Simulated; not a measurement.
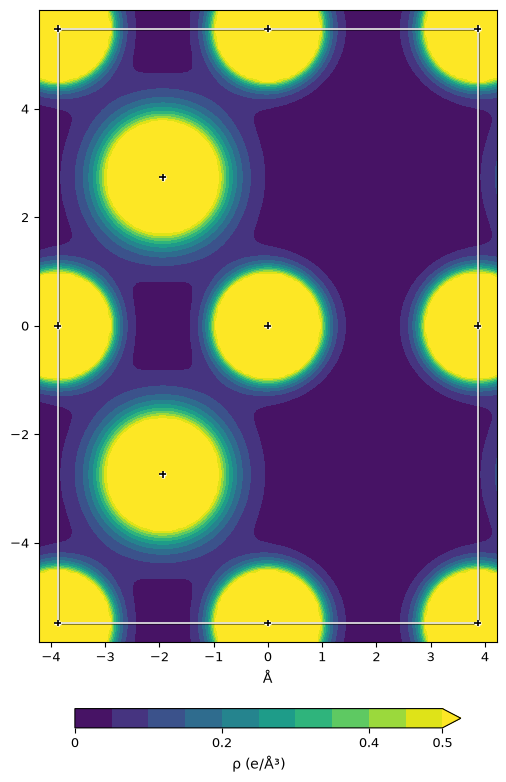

The valence charge density (pseudo) on a plane through atoms (crosses mark nuclei in the plane).

Computed with an electronic-structure code, DFT PBE, scalar-relativistic, plane waves, PAW.

Candidates:
A. K2Se, a = 7.74 Å, b = 7.74 Å, c = 7.74 Å, α = 90.00°, β = 90.00°, γ = 90.00°. Space group Fm-3m.
B. LuP, a = 5.53 Å, b = 5.53 Å, c = 5.53 Å, α = 90.00°, β = 90.00°, γ = 90.00°. Space group Fm-3m; a structure from a database of computed crystals, not necessarily the ambient phase.
C. Cu, a = 3.63 Å, b = 3.63 Å, c = 3.63 Å, α = 90.00°, β = 90.00°, γ = 90.00°. Space group Fm-3m; computed without spin polarisation.

Question: Which system is this?

Answer: Candidate A: K2Se on the (011) plane of the conventional cell, which holds K and Se. K–Se (3.35 Å): the density is about 0.1 e/Å³ at the midpoint, with its minimum of 0.08 e/Å³ about 1.5 Å from K.

Timing: 3 timed runs behind this needed 13 to 23 s of wall time each, on one thread of Arm Neoverse V1 or Arm Neoverse V2. The hosts were shared with other jobs. The program was a development build.
